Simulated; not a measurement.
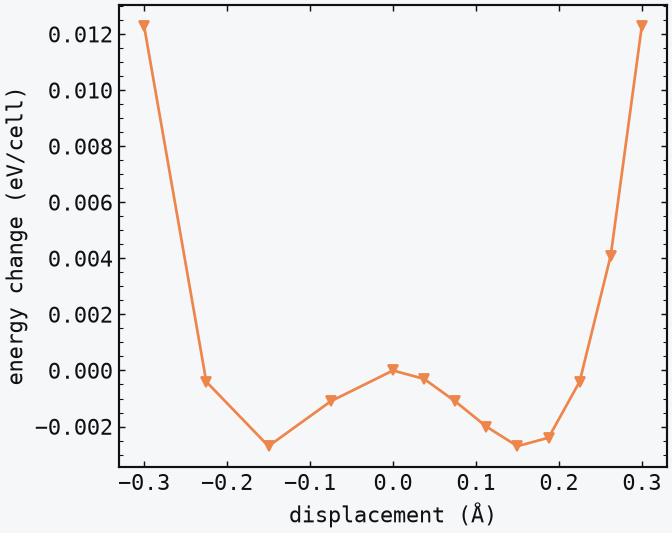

The figure shows the energy change against displacement for SnSe, space group Fm-3m (No. 225).

Starting cell:
```xyz
2
Lattice="0.0000 3.0100 3.0100 3.0100 0.0000 3.0100 3.0100 3.0100 0.0000" Properties=species:S:1:pos:R:3 pbc="T T T"
Sn    0.0000    0.0000    0.0000
Se    3.0100    3.0100    3.0100
```

Computed with an electronic-structure code: all atoms of one element of a crystal moved along a line, all else fixed, by plane-wave density functional theory with PAW datasets, free energies less that of the undisturbed cell, pressure positive in compression; scalar-relativistic. Level: r2SCAN, no spin polarisation.

wave cutoff 500 eV; k mesh 10×10×10; occupations Gaussian; smearing width 0.05 eV; k shift (0, 0, 0) (mesh steps); start as given; moved element Se; direction (0, 0, −1) (Cartesian unit vector).

The points at displacement −0.225, −0.075, 0.15 and 0.3 follow from computed ones by symmetry.

From this curve and the settings, what does the calculation give for the force along the direction (sum over moved atoms), pressure and gap on the k mesh at the same points?

The force along the direction (sum over moved atoms) goes from 0.2766 eV/Å at displacement −0.3000 Å to −0.2766 eV/Å at 0.3000 Å, not monotonically, and changes sign near −0.157 Å, 0.000 Å and 0.159 Å. The pressure goes from 1.428 GPa at displacement −0.3000 Å to 1.428 GPa at 0.3000 Å, not monotonically, with a low of −0.031 GPa at 0.0000 Å. The gap on the k mesh stays open and runs from 0.794 eV at displacement −0.3000 Å to 0.794 eV at 0.3000 Å, with its least value, 0.455 eV, at 0.0000 Å.

| displacement (Å) | force along the direction (sum over moved atoms) (eV/Å) | pressure (GPa) | gap on the k mesh (eV) |
| --- | --- | --- | --- |
| −0.3000 | 0.2766 | 1.428 | 0.794 |
| −0.2250 | 0.0834 | 0.772 | 0.657 |
| −0.1500 | −0.0084 | 0.322 | 0.557 |
| −0.0750 | −0.0248 | 0.057 | 0.485 |
| 0.0000 | 0.0000 | −0.031 | 0.455 |
| 0.0375 | 0.0151 | −0.009 | 0.463 |
| 0.0750 | 0.0248 | 0.057 | 0.485 |
| 0.1125 | 0.0241 | 0.167 | 0.521 |
| 0.1500 | 0.0084 | 0.322 | 0.557 |
| 0.1875 | −0.0263 | 0.523 | 0.602 |
| 0.2250 | −0.0834 | 0.772 | 0.657 |
| 0.2625 | −0.1659 | 1.073 | 0.721 |
| 0.3000 | −0.2766 | 1.428 | 0.794 |

Keep in mind: reference crystal is not relaxed.

Time and hardware: 9 of the runs behind this (r2SCAN single point; inputs of 2 atoms) needed 12 to 30 s of wall time each (median 23 s), on one thread of AMD EPYC 7R43 (Zen 3) or Intel Xeon Platinum 8259CL (Skylake/Cascade Lake). Launch command: `dft run input.yaml --threads 1 --pin off --max-ram 2560MiB --backend cpu --events-out ev --progress --plain --runs-dir out`. The hosts were shared with other jobs. The program was a development build.
